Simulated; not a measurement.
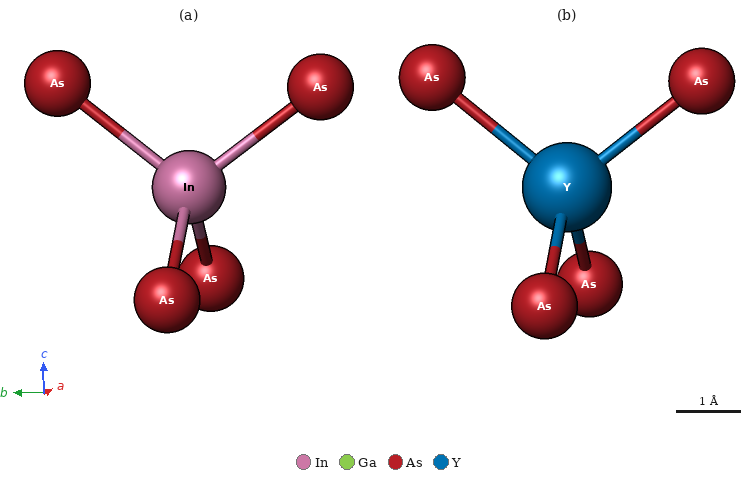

Left: perfect InGaAs$_{2}$. Right: the same region with one point defect, after relaxing the atoms in a supercell of 32 sites. A ball-and-stick model of the atoms within 3.3 Å of one point, seen from a free direction.

The calculation used an electronic-structure code, DFT PBE, scalar-relativistic, plane waves, PAW. (plane-wave cutoff 420 eV; k-point mesh 3 × 3 × 3; occupations gaussian; smearing width 0.1 eV; no spin polarisation) The cell is small and the k-mesh coarse, so the numbers are rough. The axes drawn are those of the host's conventional cell.

What kind of defect was made?

An indium atom is replaced by yttrium.

The charge state of the cell is 0.

What does the relaxation do around it?

In the host the In atom has 4 As at 2.65 Å; the Y atom ends with 4 As at 2.75 Å. Of the host's atoms, an arsenic atom moves furthest from its site, by 0.11 Å. Relaxing the atoms from the host's sites lowers the energy by 0.21 eV. At a tolerance of 0.02 Å the relaxed supercell has space group I-42m.

Time and hardware: of two of the runs behind this (inputs of 32 atoms), the shorter took 57 s of wall time and the longer 3 min, on 4 threads of Intel Xeon Platinum 8259CL (Skylake/Cascade Lake) or Intel Xeon Platinum 8488C (Sapphire Rapids). The machines were shared, so the times are rough. The program was a development build.
